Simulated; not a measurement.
**Run report: NiTe, single-point calculation (part 1 of 2)**

The run: single-point calculation of NiTe (8 atoms in the cell). Method and program: DFT LDA+U+J, scalar-relativistic, plane waves, PAW, U = 6 eV, J = 0.7 eV on Ni atom 1 d; U = 6 eV, J = 0.7 eV on Ni atom 2 d; U = 6 eV, J = 0.7 eV on Ni atom 5 d; U = 6 eV, J = 0.7 eV on Ni atom 6 d, spin-polarised.

The structure derives from an entry of the Crystallography Open Database. It belongs to a series of runs on one base structure; here: ferromagnetic start, free, natural orbitals of the symmetric run filled by rank. Figures and captions count atoms from 1; the log counts them from 0 in places.

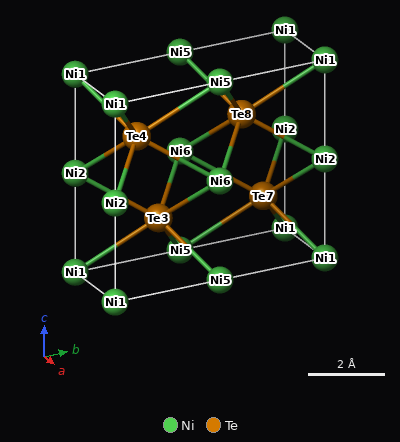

*The structure as given in the input (ball-and-stick view of the cell of the calculation, seen slightly off an axis; atoms are numbered from 1 in the order of the input).*

Input
```yaml
crystal:
  lattice:
    - [3.95699875, 0.0, 0.0]
    - [-3.95699876, 6.85372288, 0.0]
    - [0.0, 0.0, 5.35399979]
  atoms:
    - { symbol: Ni, position: [0.0, 0.0, 0.0], spin: 2.0 }
    - { symbol: Ni, position: [0.0, 0.0, 0.5], spin: 2.0 }
    - { symbol: Te, position: [0.3333333333, 0.3333333334, 0.25] }
    - { symbol: Te, position: [0.6666666667, 0.1666666666, 0.75] }
    - { symbol: Ni, position: [0.0, 0.5, 0.0], spin: 2.0 }
    - { symbol: Ni, position: [0.0, 0.5, 0.5], spin: 2.0 }
    - { symbol: Te, position: [0.3333333333, 0.8333333333, 0.25] }
    - { symbol: Te, position: [0.6666666667, 0.6666666666, 0.75] }
basis:
  ecutwfc: 420
  ecutrho_ratio: 4
kpoints:
  mp_grid: { grid: [6, 6, 4] }
hamiltonian:
  xc: lda
  hubbard:
    sites:
      - { site: 0, l: d, u: 6.0, j: 0.7, starting_ns: [{ spin: up, occupation_matrix: s0up }, { spin: down, occupation_matrix: s0down }] }
      - { site: 1, l: d, u: 6.0, j: 0.7, starting_ns: [{ spin: up, occupation_matrix: s1up }, { spin: down, occupation_matrix: s1down }] }
      - { site: 4, l: d, u: 6.0, j: 0.7, starting_ns: [{ spin: up, occupation_matrix: s4up }, { spin: down, occupation_matrix: s4down }] }
      - { site: 5, l: d, u: 6.0, j: 0.7, starting_ns: [{ spin: up, occupation_matrix: s5up }, { spin: down, occupation_matrix: s5down }] }
    occupation_matrices:
      s0up:
        matrix:
          - [0.97, 0.0, 0.0, 0.0, 0.0]
          - [0.0, 0.97, 0.0, 0.0, 0.0]
          - [0.0, 0.0, 0.97, 0.0, 0.0]
          - [0.0, 0.0, 0.0, 0.97, 0.0]
          - [0.0, 0.0, 0.0, 0.0, 0.97]
      s0down:
        matrix:
          - [0.97, 0.0, -0.00073, -0.00061, 0.0]
          - [0.0, 0.42266, 0.0, 0.0, -0.46946]
          - [-0.00073, 0.0, 0.4127, -0.46781, 0.0]
          - [-0.00061, 0.0, -0.46781, 0.5773, 0.0]
          - [0.0, -0.46946, 0.0, 0.0, 0.56734]
      s1up:
        matrix:
          - [0.97, 0.0, 0.0, 0.0, 0.0]
          - [0.0, 0.97, 0.0, 0.0, 0.0]
          - [0.0, 0.0, 0.97, 0.0, 0.0]
          - [0.0, 0.0, 0.0, 0.97, 0.0]
          - [0.0, 0.0, 0.0, 0.0, 0.97]
      s1down:
        matrix:
          - [0.97, 0.0, 0.00073, -0.00061, 0.0]
          - [0.0, 0.42266, 0.0, 0.0, 0.46946]
          - [0.00073, 0.0, 0.4127, 0.46781, 0.0]
          - [-0.00061, 0.0, 0.46781, 0.5773, 0.0]
          - [0.0, 0.46946, 0.0, 0.0, 0.56734]
      s4up:
        matrix:
          - [0.97, 0.0, 0.0, 0.0, 0.0]
          - [0.0, 0.97, 0.0, 0.0, 0.0]
          - [0.0, 0.0, 0.97, 0.0, 0.0]
          - [0.0, 0.0, 0.0, 0.97, 0.0]
          - [0.0, 0.0, 0.0, 0.0, 0.97]
      s4down:
        matrix:
          - [0.97, 0.0, -0.00073, -0.00061, 0.0]
          - [0.0, 0.42266, 0.0, 0.0, -0.46946]
          - [-0.00073, 0.0, 0.4127, -0.46781, 0.0]
          - [-0.00061, 0.0, -0.46781, 0.5773, 0.0]
          - [0.0, -0.46946, 0.0, 0.0, 0.56734]
      s5up:
        matrix:
          - [0.97, 0.0, 0.0, 0.0, 0.0]
          - [0.0, 0.97, 0.0, 0.0, 0.0]
          - [0.0, 0.0, 0.97, 0.0, 0.0]
          - [0.0, 0.0, 0.0, 0.97, 0.0]
          - [0.0, 0.0, 0.0, 0.0, 0.97]
      s5down:
        matrix:
          - [0.97, 0.0, 0.00073, -0.00061, 0.0]
          - [0.0, 0.42266, 0.0, 0.0, 0.46946]
          - [0.00073, 0.0, 0.4127, 0.46781, 0.0]
          - [-0.00061, 0.0, 0.46781, 0.5773, 0.0]
          - [0.0, 0.46946, 0.0, 0.0, 0.56734]
    ns_hold: { iters: 10 }
scf:
  occupations: { method: gaussian, width: 0.05 }
  lower_state_search: "off"
  max_iter: 150
output:
  forces: true
  stress: true
  eigenvalues: true
  populations: true
  hubbard:
    sites:
      - { site: 0, l: d }
      - { site: 1, l: d }
      - { site: 4, l: d }
      - { site: 5, l: d }
  write_density: true
  write_potential: true
  elf: true
  volumetric_format: npy
magnetization:
  spin_polarized: true
```

Hardware: 4 threads of Arm Neoverse V2, 24 GiB of memory available, shared host.

Launch command:
```bash
dft run input.yaml --threads 4 --pin off --max-ram 6144MiB --backend cpu --events-out ev --progress --plain --runs-dir out
```

What the program printed
```
Ni: projections on atomic orbitals take those of the free atom [Ne] 3s2 3p6 3d8 4s2, of charge +0.00 (hamiltonian.pseudopotentials.projection_atoms); the dataset's partial waves leave at most 1.6e-6 of an orbital's norm unspanned inside its sphere
Te: projections on atomic orbitals take those of the free atom [Kr] 4d10 5s2 5p4, of charge +0.00 (hamiltonian.pseudopotentials.projection_atoms); the dataset's partial waves leave at most 7.8e-6 of an orbital's norm unspanned inside its sphere
Engine: dft, aarch64-unknown-linux-gnu
Pseudopotentials: kind: paw
Pseudopotential: Ni, paw, valence charge 18, recommended cutoff 420 eV (normal), Ni.paw
Pseudopotential: Te, paw, valence charge 16, recommended cutoff 420 eV (normal), Te.paw
Functional definition: SPW92
  exchange = slater_x
  correlation = pw_c
Crystal: 8 atoms, lattice volume = 145.201 Å³
Basis set: ecut = 420 eV, 2819 PW (Γ)
Bands: 87, of which v1, the nominal top of the filled ones, is band 68 counted from 1 (67 counted from 0)
Symmetry: 16 space group operations
Space group: P63/mmc (ITA 194), of the structure as read, at distance tolerance 5.3e-5 Å
Magnetic group: BNS 194.263 (UNI 1493), of the structure as read, at distance tolerance 5.3e-5 Å
k-points: 48 of 144
Non-local potential: Ni, projectors of the file, l = 0: 3, l = 1: 2, l = 2: 3, l = 3: 1
Non-local potential: Te, projectors of the file, l = 0: 2, l = 1: 2, l = 2: 2, l = 3: 2
PAW form: soft (Blöchl's): semilocal exchange-correlation on the pseudo side does not see the compensation charge
PAW frozen core: Ni, regenerated for the run's functional, and the local potential with it (the file was generated under x = pbe(κ = 0.804, μ = 0.2195149727645171), c = pbe(β = 0.06672455060314922))
PAW frozen core: Te, regenerated for the run's functional, and the local potential with it (the file was generated under x = pbe(κ = 0.804, μ = 0.2195149727645171), c = pbe(β = 0.06672455060314922))
PAW one-centre angular grid: Ni, 590 points (default); XC on 64 Gauss nodes
PAW one-centre angular grid: Te, 590 points (default); XC on 64 Gauss nodes
Initial density: superposition of atomic densities (chi_scale 0.1, normalization cell)
Starting moments: Σ|m| = 8 μB on 4 of 8 sites
Initial wavefunctions: pseudopotential atomic-orbital guess
Functional: x = slater, c = lda
SCF iter   1: F=—  HF=-50390.627553 eV  |F-HF|=—  |Δ(HF+E_count)|=         —  Δρ=1.16e-1 (↑2.00e-2 ↓1.16e-1)  dr2=1.32e1  dr2_m=5.62e0  M=4.398 μB ∫|m|=4.464 μB  β_m=0.30  ethr=3.10e-3  ⟨swp⟩=5.8  Hψ=29893  notcnv=0  defer=159
preconditioner: auto → Kerker (q_TF=auto, 2.699 Å⁻¹)  [metal: Δε(μ)=0.015 eV  Ē_g=11.450 eV  σ=0.050 eV  W_gap=0.17  n_scr=50 (ndim 8)  ℏωp=24.7 eV  f_vac=0.000  D(μ)=3.18/eV (n_scr^D=20)]
spin=Collinear: Kerker preconditioning applied to the charge; magnetization (m = ρ↑ − ρ↓) channel mixes plain (no charge-response kernel on spin).
SCF iter   2: F=—  HF=-50389.984029 eV  |F-HF|=—  |Δ(HF+E_count)|=   6.44e-1  Δρ=4.54e-2 (↑2.44e-2 ↓4.54e-2)  dr2=1.25e0  dr2_m=7.71e-1  M=6.785 μB ∫|m|=6.789 μB  β_m=0.30  ethr=3.10e-3  ⟨swp⟩=2.5  Hψ=13211  notcnv=0  defer=1129
SCF iter   3: F=—  HF=-50389.936411 eV  |F-HF|=—  |Δ(HF+E_count)|=   4.76e-2  Δρ=3.47e-2 (↑1.24e-2 ↓3.47e-2)  dr2=8.12e-1  dr2_m=5.60e-1  M=6.117 μB ∫|m|=6.125 μB  β_m=0.30  ethr=9.16e-4  ⟨swp⟩=2.2  Hψ=12039  notcnv=0  defer=1089
SCF iter   4: F=—  HF=-50389.800908 eV  |F-HF|=—  |Δ(HF+E_count)|=   1.36e-1  Δρ=1.62e-2 (↑1.62e-2 ↓9.91e-3)  dr2=7.62e-2  dr2_m=2.14e-1  M=6.683 μB ∫|m|=6.687 μB  β_m=1.00  ethr=5.97e-4  ⟨swp⟩=2.3  Hψ=11046  notcnv=0  defer=1092
SCF iter   5: F=—  HF=-50389.873004 eV  |F-HF|=—  |Δ(HF+E_count)|=   7.21e-2  Δρ=6.15e-3 (↑4.02e-3 ↓6.15e-3)  dr2=1.17e-1  dr2_m=4.94e-3  M=6.818 μB ∫|m|=6.825 μB  β_m=1.00  ethr=5.61e-5  ⟨swp⟩=2.5  Hψ=13180  notcnv=0  defer=1099
SCF iter   6: F=—  HF=-50389.890008 eV  |F-HF|=—  |Δ(HF+E_count)|=   1.70e-2  Δρ=6.71e-3 (↑1.38e-3 ↓6.71e-3)  dr2=4.43e-2  dr2_m=1.64e-2  M=6.623 μB ∫|m|=6.632 μB  β_m=0.30  ethr=5.61e-5  ⟨swp⟩=2.0  Hψ=11082  notcnv=0  defer=1099
SCF iter   7: F=—  HF=-50389.912888 eV  |F-HF|=—  |Δ(HF+E_count)|=   2.29e-2  Δρ=2.25e-3 (↑5.47e-4 ↓2.25e-3)  dr2=4.01e-3  dr2_m=1.79e-3  M=6.714 μB ∫|m|=6.721 μB  β_m=0.30  ethr=3.26e-5  ⟨swp⟩=2.2  Hψ=9264  notcnv=0  defer=1099
SCF iter   8: F=—  HF=-50389.927749 eV  |F-HF|=—  |Δ(HF+E_count)|=   1.49e-2  Δρ=1.37e-3 (↑3.15e-4 ↓1.37e-3)  dr2=1.52e-3  dr2_m=7.76e-4  M=6.724 μB ∫|m|=6.731 μB  β_m=0.30  ethr=2.95e-6  ⟨swp⟩=2.5  Hψ=13787  notcnv=0  defer=1099
Mixer restart at iter 8: flushing history
spin-set hold released at iteration 8 (site moments contracting): the magnetisation degrees of freedom join the quasi-Newton model from the next iteration; the mixer history was flushed
SCF iter   9: F=—  HF=-50389.933846 eV  |F-HF|=—  |Δ(HF+E_count)|=   6.10e-3  Δρ=5.58e-4 (↑2.29e-4 ↓5.58e-4)  dr2=2.07e-4  dr2_m=1.43e-4  M=6.742 μB ∫|m|=6.748 μB  β_m=0.62  ethr=1.12e-6  ⟨swp⟩=1.6  Hψ=7605  notcnv=0  defer=1099
SCF iter  10: F=—  HF=-50389.940548 eV  |F-HF|=—  |Δ(HF+E_count)|=   6.70e-3  Δρ=1.33e-3 (↑4.64e-4 ↓1.33e-3)  dr2=2.80e-3  dr2_m=2.75e-4  M=6.737 μB ∫|m|=6.743 μB  β_m=0.49  ethr=1.52e-7  ⟨swp⟩=2.6  Hψ=14379  notcnv=0  defer=1101
SCF iter  11: F=—  HF=-50389.940157 eV  |F-HF|=—  |Δ(HF+E_count)|=   3.91e-4  Δρ=3.72e-4 (↑8.37e-5 ↓3.72e-4)  dr2=2.14e-4  dr2_m=4.78e-5  M=6.766 μB ∫|m|=6.772 μB  β_m=0.49  ethr=1.52e-7  ⟨swp⟩=2.0  Hψ=15560  notcnv=0  defer=1100
Mixer restart at iter 11: flushing history
SCF iter  12: F=—  HF=-50389.963308 eV  |F-HF|=—  |Δ(HF+E_count)|=         —  Δρ=8.51e-5 (↑6.49e-5 ↓8.51e-5)  dr2=9.04e-6  dr2_m=5.56e-6  M=6.753 μB ∫|m|=6.759 μB  β_m=0.49  ethr=1.52e-7  ⟨swp⟩=1.3  Hψ=7575  notcnv=0  defer=1100
SCF iter  13: F=—  HF=-50392.097632 eV  |F-HF|=—  |Δ(HF+E_count)|=    2.13e0  Δρ=6.27e-2 (↑1.10e-2 ↓6.27e-2)  dr2=4.49e0  dr2_m=1.58e0  M=4.540 μB ∫|m|=4.608 μB  β_m=0.05  ethr=6.65e-9  ⟨swp⟩=4.1  Hψ=15334  notcnv=0  defer=1100
SCF iter  14: F=—  HF=-50392.199643 eV  |F-HF|=—  |Δ(HF+E_count)|=   1.02e-1  Δρ=5.93e-2 (↑1.15e-2 ↓5.93e-2)  dr2=3.94e0  dr2_m=1.48e0  M=4.525 μB ∫|m|=4.595 μB  β_m=0.03  ethr=6.65e-9  ⟨swp⟩=4.0  Hψ=24547  notcnv=0  defer=1116
SCF iter  15: F=—  HF=-50391.991211 eV  |F-HF|=—  |Δ(HF+E_count)|=   2.08e-1  Δρ=5.08e-2 (↑9.74e-3 ↓5.08e-2)  dr2=2.96e0  dr2_m=1.07e0  M=4.682 μB ∫|m|=4.745 μB  β_m=0.01  ethr=6.65e-9  ⟨swp⟩=4.0  Hψ=18842  notcnv=0  defer=1116
SCF iter  16: F=—  HF=-50391.611153 eV  |F-HF|=—  |Δ(HF+E_count)|=   3.80e-1  Δρ=1.28e-2 (↑1.28e-2 ↓1.22e-2)  dr2=1.36e-1  dr2_m=1.78e-1  M=5.520 μB ∫|m|=5.549 μB  β_m=0.05  ethr=6.65e-9  ⟨swp⟩=5.4  Hψ=31371  notcnv=0  defer=1140
SCF iter  17: F=—  HF=-50392.630412 eV  |F-HF|=—  |Δ(HF+E_count)|=    1.02e0  Δρ=4.36e-2 (↑1.54e-2 ↓4.36e-2)  dr2=1.99e0  dr2_m=1.05e0  M=4.470 μB ∫|m|=4.543 μB  β_m=0.14  ethr=6.65e-9  ⟨swp⟩=4.2  Hψ=22973  notcnv=0  defer=1140  recentre
SCF iter  18: F=—  HF=-50393.050463 eV  |F-HF|=—  |Δ(HF+E_count)|=   4.20e-1  Δρ=6.83e-2 (↑1.96e-2 ↓6.83e-2)  dr2=6.61e0  dr2_m=2.08e0  M=4.186 μB ∫|m|=4.235 μB  β_m=0.09  ethr=6.65e-9  ⟨swp⟩=5.2  Hψ=30404  notcnv=0  defer=1140
SCF iter  19: F=—  HF=-50393.673130 eV  |F-HF|=—  |Δ(HF+E_count)|=   6.23e-1  Δρ=7.18e-2 (↑1.73e-2 ↓7.18e-2)  dr2=6.11e0  dr2_m=2.33e0  M=3.880 μB ∫|m|=3.946 μB  β_m=0.48  ethr=6.65e-9  ⟨swp⟩=5.0  Hψ=32298  notcnv=0  defer=1165
SCF iter  20: F=—  HF=-50394.415077 eV  |F-HF|=—  |Δ(HF+E_count)|=   7.42e-1  Δρ=5.95e-2 (↑1.50e-2 ↓5.95e-2)  dr2=3.95e0  dr2_m=1.61e0  M=3.205 μB ∫|m|=3.281 μB  β_m=0.28  ethr=6.65e-9  ⟨swp⟩=5.8  Hψ=30022  notcnv=0  defer=1165
SCF iter  21: F=—  HF=-50394.555325 eV  |F-HF|=—  |Δ(HF+E_count)|=   1.40e-1  Δρ=2.11e-2 (↑1.16e-2 ↓2.11e-2)  dr2=1.84e-1  dr2_m=3.36e-1  M=2.979 μB ∫|m|=3.030 μB  β_m=0.34  ethr=6.65e-9  ⟨swp⟩=5.6  Hψ=32197  notcnv=0  defer=1195
SCF iter  22: F=—  HF=-50394.867880 eV  |F-HF|=—  |Δ(HF+E_count)|=   3.13e-1  Δρ=1.28e-2 (↑1.28e-2 ↓1.08e-2)  dr2=3.96e-2  dr2_m=1.79e-1  M=2.074 μB ∫|m|=2.140 μB  β_m=0.67  ethr=6.65e-9  ⟨swp⟩=5.5  Hψ=30306  notcnv=0  defer=1207
SCF iter  23: F=—  HF=-50394.978834 eV  |F-HF|=—  |Δ(HF+E_count)|=   1.11e-1  Δρ=1.11e-2 (↑1.11e-2 ↓9.13e-3)  dr2=3.21e-2  dr2_m=1.32e-1  M=1.604 μB ∫|m|=1.682 μB  β_m=0.28  ethr=6.65e-9  ⟨swp⟩=4.3  Hψ=25135  notcnv=0  defer=1242
SCF iter  24: F=—  HF=-50395.115849 eV  |F-HF|=—  |Δ(HF+E_count)|=   1.37e-1  Δρ=1.41e-2 (↑4.41e-3 ↓1.41e-2)  dr2=2.10e-1  dr2_m=8.81e-2  M=1.044 μB ∫|m|=1.083 μB  β_m=0.66  ethr=6.65e-9  ⟨swp⟩=5.0  Hψ=27134  notcnv=0  defer=1242
SCF iter  25: F=—  HF=-50395.143283 eV  |F-HF|=—  |Δ(HF+E_count)|=   2.74e-2  Δρ=3.48e-3 (↑3.48e-3 ↓2.65e-3)  dr2=6.01e-3  dr2_m=1.19e-2  M=0.838 μB ∫|m|=0.856 μB  β_m=0.82  ethr=6.65e-9  ⟨swp⟩=4.9  Hψ=27470  notcnv=0  defer=1243
SCF iter  26: F=—  HF=-50395.155395 eV  |F-HF|=—  |Δ(HF+E_count)|=   1.21e-2  Δρ=1.12e-3 (↑1.12e-3 ↓8.41e-4)  dr2=1.54e-3  dr2_m=5.33e-4  M=0.611 μB ∫|m|=0.615 μB  β_m=0.91  ethr=6.65e-9  ⟨swp⟩=4.0  Hψ=22899  notcnv=0  defer=1239
SCF iter  27: F=—  HF=-50395.156233 eV  |F-HF|=—  |Δ(HF+E_count)|=   8.37e-4  Δρ=7.98e-4 (↑4.46e-4 ↓7.98e-4)  dr2=1.70e-3  dr2_m=9.34e-5  M=0.528 μB ∫|m|=0.530 μB  β_m=0.96  ethr=6.65e-9  ⟨swp⟩=3.5  Hψ=20506  notcnv=0  defer=1239
SCF iter  28: F=—  HF=-50395.156394 eV  |F-HF|=—  |Δ(HF+E_count)|=   1.61e-4  Δρ=4.74e-4 (↑4.74e-4 ↓2.88e-4)  dr2=5.84e-4  dr2_m=5.42e-5  M=0.540 μB ∫|m|=0.542 μB  β_m=0.98  ethr=6.65e-9  ⟨swp⟩=3.2  Hψ=17596  notcnv=0  defer=1239
SCF iter  29: F=—  HF=-50395.156477 eV  |F-HF|=—  |Δ(HF+E_count)|=   8.30e-5  Δρ=1.45e-4 (↑1.31e-4 ↓1.45e-4)  dr2=7.83e-6  dr2_m=2.28e-5  M=0.552 μB ∫|m|=0.553 μB  β_m=0.99  ethr=6.65e-9  ⟨swp⟩=3.0  Hψ=15499  notcnv=0  defer=1237
SCF iter  30: F=—  HF=-50395.156617 eV  |F-HF|=—  |Δ(HF+E_count)|=   1.40e-4  Δρ=2.56e-4 (↑7.50e-5 ↓2.56e-4)  dr2=9.69e-5  dr2_m=1.49e-5  M=0.568 μB ∫|m|=0.569 μB  β_m=0.89  ethr=5.76e-9  ⟨swp⟩=2.8  Hψ=14943  notcnv=0  defer=1237  recentre
SCF iter  31: F=—  HF=-50395.156634 eV  |F-HF|=—  |Δ(HF+E_count)|=   1.78e-5  Δρ=1.34e-4 (↑1.34e-4 ↓8.24e-5)  dr2=4.53e-5  dr2_m=1.73e-6  M=0.564 μB ∫|m|=0.565 μB  β_m=0.82  ethr=5.76e-9  ⟨swp⟩=2.7  Hψ=14836  notcnv=0  defer=1237
SCF iter  32: F=—  HF=-50395.156634 eV  |F-HF|=—  |Δ(HF+E_count)|=   5.85e-8  Δρ=2.61e-5 (↑2.23e-5 ↓2.61e-5)  dr2=2.61e-6  dr2_m=1.01e-7  M=0.561 μB ∫|m|=0.562 μB  β_m=0.84  ethr=5.76e-9  ⟨swp⟩=2.0  Hψ=13675  notcnv=0  defer=1237
SCF iter  33: F=—  HF=-50395.156634 eV  |F-HF|=—  |Δ(HF+E_count)|=   1.22e-7  Δρ=9.98e-6 (↑9.98e-6 ↓7.87e-6)  dr2=4.14e-7  dr2_m=1.30e-8  M=0.561 μB ∫|m|=0.562 μB  β_m=0.92  ethr=1.92e-9  ⟨swp⟩=2.0  Hψ=8693  notcnv=0  defer=1237
iter 34 did not close the SCF: its close was put off for a magnetic moment that had not settled (scf_convergence_deferred on its scf_iter line)
SCF iter  34: F=-50395.156635 eV  HF=-50395.156635 eV  |F-HF|=3.77e-9  |Δ(HF+E_count)|=   1.90e-8  Δρ=1.57e-6 (↑1.20e-6 ↓1.57e-6)  dr2=1.27e-8  dr2_m=4.47e-10  M=0.561 μB ∫|m|=0.562 μB  β_m=0.96  ethr=7.35e-11  ⟨swp⟩=13.7  Hψ=68989  notcnv=0
SCF iter  35: F=-50395.156635 eV  HF=-50395.156635 eV  |F-HF|=1.13e-9  |Δ(HF+E_count)|=   1.04e-9  Δρ=6.70e-7 (↑6.70e-7 ↓6.43e-7)  dr2=2.18e-9  dr2_m=9.53e-12  M=0.561 μB ∫|m|=0.562 μB  ethr=9.31e-12  ⟨swp⟩=4.9  Hψ=42670  notcnv=0
WARN: hamiltonian.hubbard: on 4 of 8 specified blocks the occupation matrix of this SCF's result fails the test of the specified filling. At site 0 ↓ (sites count from 0 in the list of atoms of the cell that this SCF solves) the least filled combination of the orbitals specified full has occupation 0.940, and the fullest combination of the orbitals specified empty has occupation 0.824; the filling counts as kept where the first is at least 0.75 and exceeds the second by more than 0.25. The same holds at site 1 ↓, site 4 ↓, site 5 ↓. The state of this SCF's result may not hold the specified filling, though these bounds can also misjudge a state that does. This warning does not say which state is lower in energy, or whether the specified filling is a self-consistent state at all; see hamiltonian.hubbard.sites[].starting_ns, Limitations, and scf.initial_density.shell_occupations in the input reference
SCF 1 converged in 35 iterations: F = -50395.156635 eV  dr2 = 2.18e-9
  greatest PAW one-centre occupation: 1.003 electrons in one spin orbital (limit 2), on the Ni atom at site 4 (counted from 0), in its partial waves of l = 1
SCF converged after 35 iterations
Magnetization: 0.5613 μB (68.2806 up, 67.7194 down)
Absolute magnetization: 0.5618 μB (∫|ρ↑−ρ↓|, with the PAW one-centre terms)
```

Run time: the run behind this (8 atoms in its input) took 89 s of wall time on 4 threads of Arm Neoverse V2. The machine was shared with other jobs. The program was a development build.
